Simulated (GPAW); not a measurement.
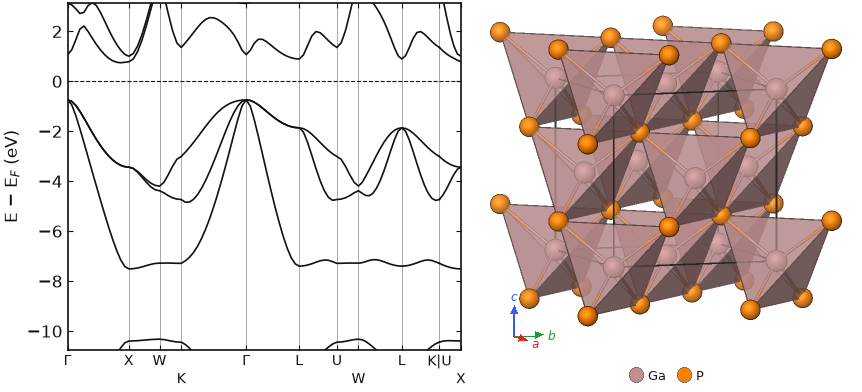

Band structure, beside the structure. Energies are counted from the Fermi level.

System: zincblende GaP, space group F-43m (No. 216), 2 atoms in the primitive cell.

```cif
data_structure
_symmetry_space_group_name_H-M 'F-43m'
_symmetry_Int_Tables_number 216
_cell_length_a 5.4505
_cell_length_b 5.4505
_cell_length_c 5.4505
_cell_angle_alpha 90.000
_cell_angle_beta 90.000
_cell_angle_gamma 90.000
_cell_volume 161.92
loop_
_atom_site_label
_atom_site_type_symbol
_atom_site_symmetry_multiplicity
_atom_site_Wyckoff_symbol
_atom_site_fract_x
_atom_site_fract_y
_atom_site_fract_z
_atom_site_occupancy
Ga1 Ga 4 a 0.00000 0.00000 0.00000 1
P1 P 4 c 0.25000 0.25000 0.25000 1
```

Level of theory: PBEsol, PAW data sets generated in the run's folder for this functional, no spin polarisation, no spin-orbit coupling, 8×8×8 k mesh, 600 eV cutoff, Fermi-Dirac smearing of 0.05 eV; code GPAW 26.7.0.

Metal, semiconductor or insulator, and what is the gap?

Answer. A semiconductor. The gap along this path is 1.49 eV and indirect, from the valence-band top at Γ to the conduction-band bottom between Γ and X; the smallest direct gap is 1.81 eV, at Γ. At X the lowest conduction band lies only 0.04 eV higher.

What are the direct gaps at X, L and Γ?

Answer. The direct gaps are 4.22 eV at X, 2.76 eV at L and 1.81 eV at Γ.

Measured GaP has its conduction bottom near X; the order of its valleys hangs on the functional and the volume. LDA, GGA and most meta-GGA functionals understate gaps. The potentials hold the d shell of Ga in the core, which widens gaps.

Run time: the PBEsol band structure behind this (2 atoms in its input) took 70 s of wall time on one thread of Intel Xeon at 2.5 GHz (Skylake/Cascade Lake). The host was shared with other jobs.
